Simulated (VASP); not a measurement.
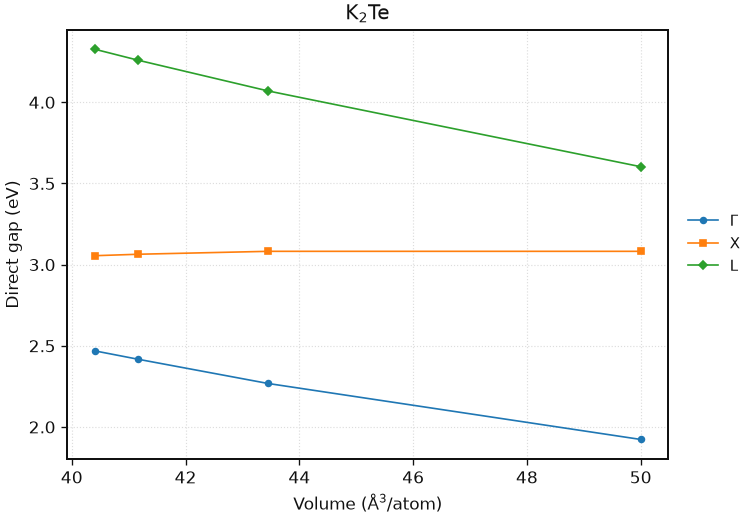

Direct gap at each named k point.

System: antifluorite-type K₂Te, space group Fm-3m (No. 225), 3 atoms in the primitive cell. The cell is scaled uniformly. VASP 6.6.1; PBEsol, VASP PAW PBE potentials, release 64 (K_sv, Te), no spin polarisation, no spin-orbit coupling, 6×6×6 k mesh, 520 eV cutoff.

Q: How does each gap move from 40.40 Å³/atom to 50.00 Å³/atom?

A: Γ falls by 0.55 eV, X stays within 0.03 eV and L falls by 0.73 eV.

Q: What are the deformation potentials dE/d ln V?

A: Straight lines against ln V have slopes of −2.6 eV at Γ, +0.1 eV at X and −3.4 eV at L.

The values:
```csv
volume,Γ (eV),X (eV),L (eV)
40.40 Å³/atom,2.47,3.05,4.33
41.17 Å³/atom,2.42,3.06,4.26
43.45 Å³/atom,2.27,3.08,4.07
50.00 Å³/atom,1.92,3.08,3.60
```

The smallest gap over all k points computed is 2.35, 2.31, 2.20 and 1.90 eV in turn; it lies up to 0.11 eV under the lowest value plotted. The PAW data sets were made with another functional. Spin-orbit coupling is left out, which matters for Te. LDA, GGA and most meta-GGA functionals understate gaps.

Cost: 4 timed runs behind this (PBEsol single point; inputs of 3 atoms) took 23 to 81 s of wall time each, on one MPI rank of AMD EPYC 9R45 (Zen 5) or Intel Xeon Platinum 8488C (Sapphire Rapids). Launch command: `mpirun -np 1 vasp_std > vasp.out`. The hosts were shared, so the times are rough.
